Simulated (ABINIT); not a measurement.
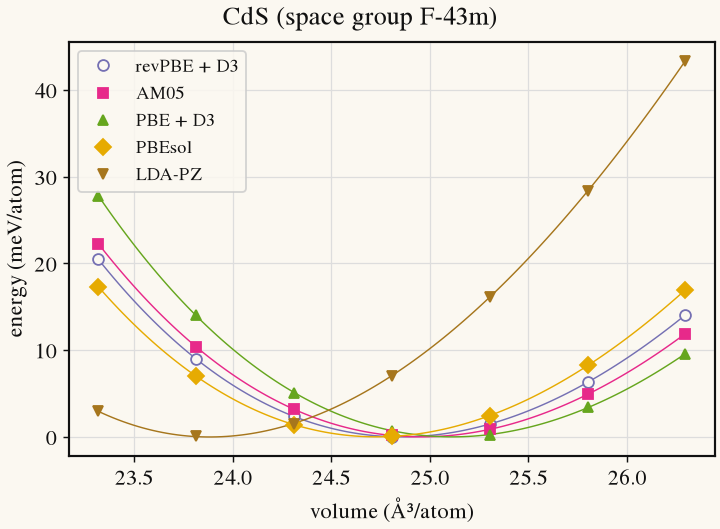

Figure. Energy against volume, with one curve for each functional, for CdS (space group F-43m).

Settings that differ: revPBE + D3: wave cutoff 599 eV, potentials JTH-PAW-PBE-v2.0; AM05: wave cutoff 599 eV, potentials JTH-PAW-PBE-v2.0; PBE + D3: wave cutoff 544 eV, potentials JTH-PAW-PBE-v2.0; PBEsol: wave cutoff 599 eV, potentials JTH-PAW-PBE-v2.0; LDA-PZ: wave cutoff 544 eV, potentials JTH-PAW-LDA-v2.0.

The fitted equilibrium volumes, smallest first, are LDA-PZ 23.884, PBEsol 24.730, revPBE + D3 24.855, AM05 24.955, PBE + D3 25.113 Å³/atom. The fitted bulk moduli, smallest first, are AM05 58.5, PBE + D3 60.3, revPBE + D3 60.6, PBEsol 61.6, LDA-PZ 68.0 GPa.

Method: plane-wave DFT, no spin polarisation; energies at scaled volumes of the given cell, shape and fractions fixed, counted from the fit's minimum, third-order Birch-Murnaghan fit (ABINIT 10.8.3). All runs: no spin polarisation.

k mesh 8×8×8; occupations Fermi–Dirac; smearing width 0.05 eV.

Note: pressures at fixed basis lie under the slope of the energies; the cutoff is too low for a sound stress, which is left out (PBE + D3, LDA-PZ).

Wall-clock times with 2 atoms in the input: PBE+D3 equation of state, 1.8 min; LDA-PZ equation of state, 1.9 min; revPBE+D3 equation of state, 3.6 min; PBEsol equation of state, 4.5 min; AM05 equation of state, 4.6 min. They ran on one thread of various Arm Neoverse and Intel Xeon processors. This isn't a like-for-like benchmark. The hosts were shared with other jobs.
